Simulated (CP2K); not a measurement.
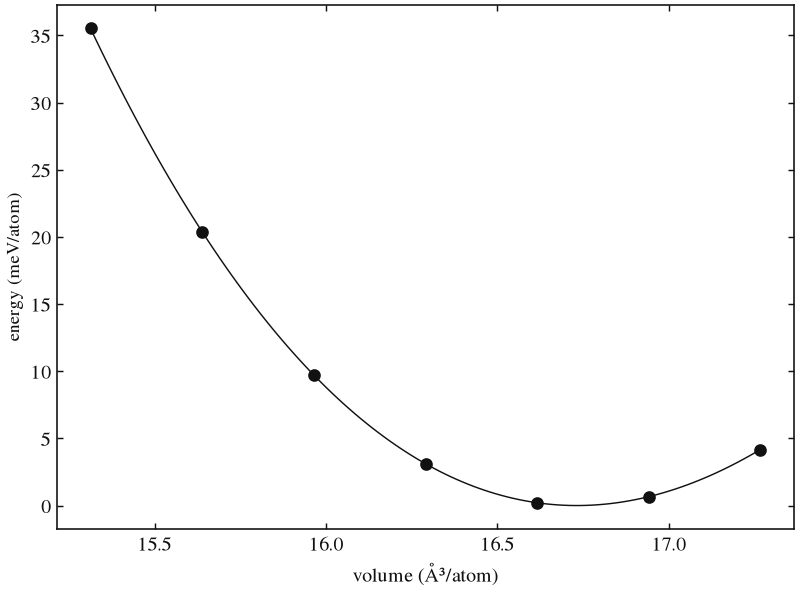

The figure shows the energy against volume for BeSe, space group F-43m (No. 216).

Structure:
```xyz
2
Lattice="3.5850 0.0000 0.0000 1.7925 3.1047 0.0000 1.7925 1.0349 2.9272" Properties=species:S:1:pos:R:3 pbc="T T T"
Se    5.3775    3.1047    2.1954
Be    0.0000    0.0000    0.0000
```

How it was computed, with CP2K 2026.2: DFT in Gaussian orbitals with a plane-wave density, no spin polarisation; energies at scaled volumes of the given cell, shape and fractions fixed, counted from the fit's minimum, third-order Birch-Murnaghan fit. Level: LDA.

- k mesh: 9×9×9
- occupations: Fermi–Dirac
- smearing width: 0.05 eV
- potentials: GTH PADE with UZH TZVP basis
- density cutoff: 11560 eV
- program settings: ngrids 4, basis sets Se TZVP-MOLOPT-PBE-GTH-q6, basis sets Be TZVP-MOLOPT-PBE-GTH-q4, cutoff ry 850 Ry, rel cutoff ry 60 Ry

### How stiff is the solid, and where is its volume at rest?

A third-order Birch–Murnaghan fit gives V0 = 16.73 Å³/atom, B0 = 82 GPa and B′ = 3.9.

Cost: the LDA equation of state behind this (2 atoms in its input) needed 78 s on one thread of Arm Neoverse V2. The host was shared, so the time is rough.
